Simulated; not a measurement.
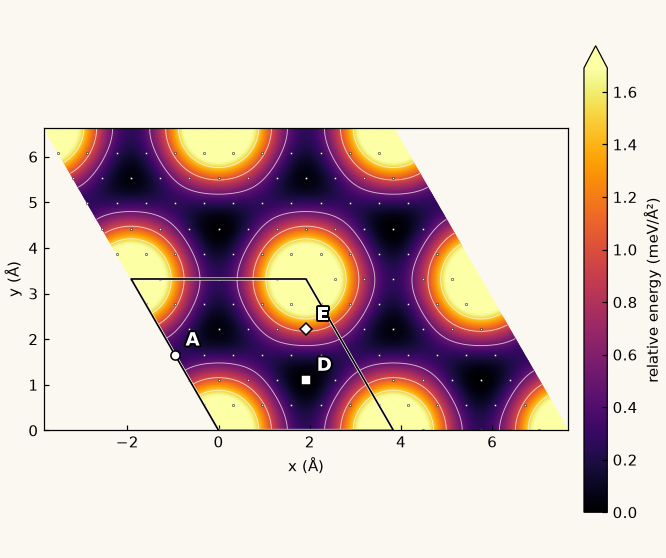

A bilayer of two Y₂CI₂ sheets (10 atoms in the cell). The upper layer of a bilayer is slid over the lower one; relaxed at each slide: nothing; the origin of the map has I6 above I5; the distance between the facing planes is held at 3.98 Å. Places are given modulo a cell vector. The map is drawn in real space over the plane of the slide. The scan uses a 6 × 6 grid; 10 points were computed and 26 follow by symmetry. Energies are in meV/Å², from the lowest grid point. At a held distance the lowest stacking need not be the one that binds best once the distance relaxes. These are results of DFT PBE+D3(BJ), scalar-relativistic, plane waves, PAW, not measurements. Settings: cutoff 420 eV, k-mesh 9×9×1, gaussian smearing 0.05 eV, no spin polarisation.

Drawn: a smooth colour map with a few white contour lines, dots at the grid points, the outline of one cell of the 2 × 2 shown, one colour for all values above the top of the scale, lettered points. Between grid points the surface is interpolated.

### Is A the lowest point of the computed grid?

No. A lies 0.27 meV/Å² above the lowest grid point, which is at (4/6, 2/6) of the cell vectors.

### What kind of point is each of A, D, E: minimum, saddle, maximum or slope?

A: saddle point; D: minimum; E: on a slope. (In these two coordinates alone; a stationary point may lie a little off the grid point.)

### Rank the lettered points by energy, lowest first.

D (0.00 meV/Å²), A (0.27 meV/Å²), E (1.08 meV/Å²).

Time and hardware: the run behind this (10 atoms in its input) took 14 min of wall time on one thread of Arm Neoverse V2. The command was `dft run input.yaml --threads 1 --pin off --max-ram 3072MiB --backend cpu --events-out ev --progress --plain --runs-dir out`. The host was shared, and the program was a development build.
